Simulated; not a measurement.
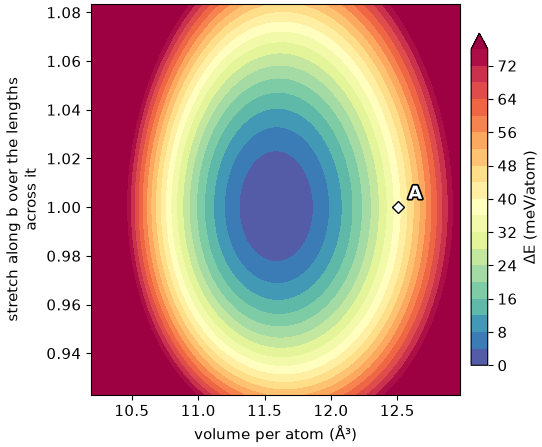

Al2InN3 (Cmc2_1, No. 36; 12 atoms in the cell). The energy is mapped over volume and the cell's shape. The first coordinate is: volume per atom; the second: stretch along b over the lengths across it, relative to the relaxed cell. Nothing is relaxed (fractional coordinates fixed). The grid has 7 × 7 points. Points are written as (first, second). All energies are given in meV/atom relative to the lowest grid point. These are results of an electronic-structure code, DFT LDA, scalar-relativistic, plane waves, PAW, not measurements. Settings: cutoff 520 eV, k-mesh 6×6×6, gaussian smearing 0.05 eV, no spin polarisation.

The picture shows filled contours, one colour for all values above the top of the scale, the point A. Between grid points the surface is interpolated.

> Which way does the force act at A, and how strong is it?

A, at (12.51 Å³, 1.000), is not a stationary point. The computed force is 78 meV/atom for each Å³ towards smaller values of volume per atom and nearly zero along the second coordinate.

PAW datasets: the set soft_1.

Timing: the run behind this (12 atoms in its input) took 16 min on 4 threads of Arm Neoverse N1. Launch command: `dft run input.yaml --threads 4 --pin off --max-ram 8192MiB --backend cpu --events-out ev --progress --plain --runs-dir out`. The host was shared, so the time is rough. The program was a development build.
